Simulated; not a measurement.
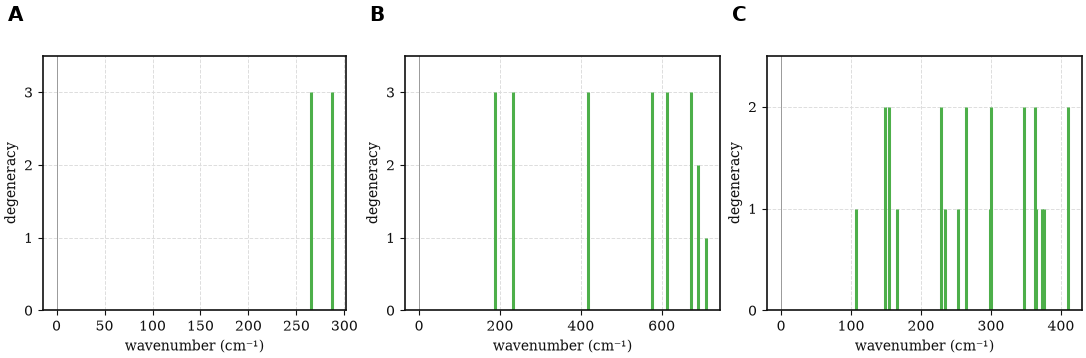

Each panel shows the zone-centre optical phonon frequencies (the three acoustic modes are left out) for one of these solids: Al₂Cu, Fm-3m (No. 225), 15.7 Å³/atom; AlGa₃N₄, P-43m (No. 215), 10.9 Å³/atom; TaSi₂, P6_422 (No. 181), 14.3 Å³/atom.

How it was computed, with an electronic-structure code: harmonic phonon frequencies at the zone centre with atoms at rest in the given cell, without the long-range term of polar modes, the three translations left out, imaginary frequencies are negative; plane waves with PAW datasets, Γ-centred k mesh. Level: PBEsol, no spin polarisation.

Question: Match the panels to the solids.

Answer: A is Al₂Cu (modes from 265.2 to 287.1 cm⁻¹); B is AlGa₃N₄ (modes from 188.6 to 708.5 cm⁻¹); C is TaSi₂ (modes from 106.4 to 409.5 cm⁻¹).

For Al₂Cu, limits of the calculation: metal sensitive to the k mesh; structure snapped to symmetry.

For AlGa₃N₄, limits of the calculation: response not fully shown to be converged on the k mesh.

For TaSi₂, limits of the calculation: metal sensitive to the k mesh.

Run times: 3 timed runs behind this (PBEsol phonon) needed 59 s to 8.9 min of wall time each, on 1 to 4 threads of various AMD EPYC and Intel Xeon processors. The hosts were shared, and the program was a development build.
